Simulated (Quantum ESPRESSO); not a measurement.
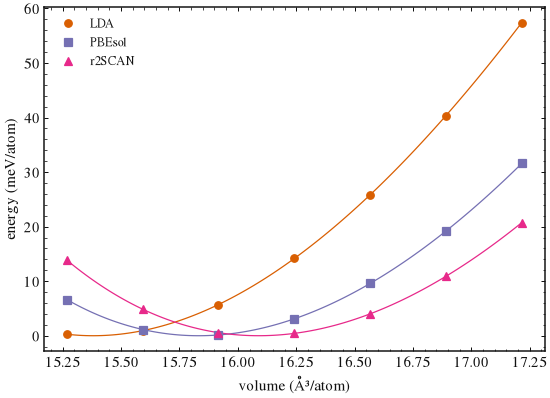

The plot gives the computed energy against volume, with one curve for each functional, for Al₂Cu (space group P4/mmm).

How it was computed, with Quantum ESPRESSO 7.5: plane-wave DFT, no spin polarisation; energies at scaled volumes of the given cell, shape and fractions fixed, counted from the fit's minimum, third-order Birch-Murnaghan fit. All runs: no spin polarisation.

```json
{"setting": "occupations", "value": "Fermi–Dirac"}
{"setting": "smearing width", "value": "0.05 eV"}
```

Settings that differ: LDA: density cutoff 6100 eV, wave cutoff 762 eV, k mesh 7×7×9, potentials GBRV-1.5-LDA; PBEsol: density cutoff 6100 eV, wave cutoff 762 eV, k mesh 7×7×9, potentials GBRV-1.5-PBEsol; r2SCAN: density cutoff 4790 eV, wave cutoff 1200 eV, k mesh 4×4×5, potentials SG15-PBE-1.2.

Order the curves by fitted equilibrium volume, smallest first.

Answer. LDA 15.380, PBEsol 15.832, r2SCAN 16.089 Å³/atom.

Order the curves by fitted bulk modulus, smallest first.

Answer. r2SCAN 95.7, PBEsol 98.3, LDA 104.4 GPa.

Limits of the calculation: coarse k mesh (r2SCAN); potentials made for another functional (r2SCAN); the atomic fractions, and in a volume scan the shape, are frozen while scaling, which makes layered, chain and framework solids too stiff.

Wall-clock times with 3 atoms in the input: LDA single point (7 runs), 20 to 30 s each; PBEsol single point (7 runs), 20 to 25 s each; r2SCAN single point (7 runs), 2 to 2.4 min each; PBEsol equation of state, 2.7 min; LDA equation of state, 2.9 min; r2SCAN equation of state, 15 min. They ran on 2 MPI ranks of Arm Neoverse V2. This isn't a like-for-like benchmark. The hosts were shared with other jobs, which can slow a run.
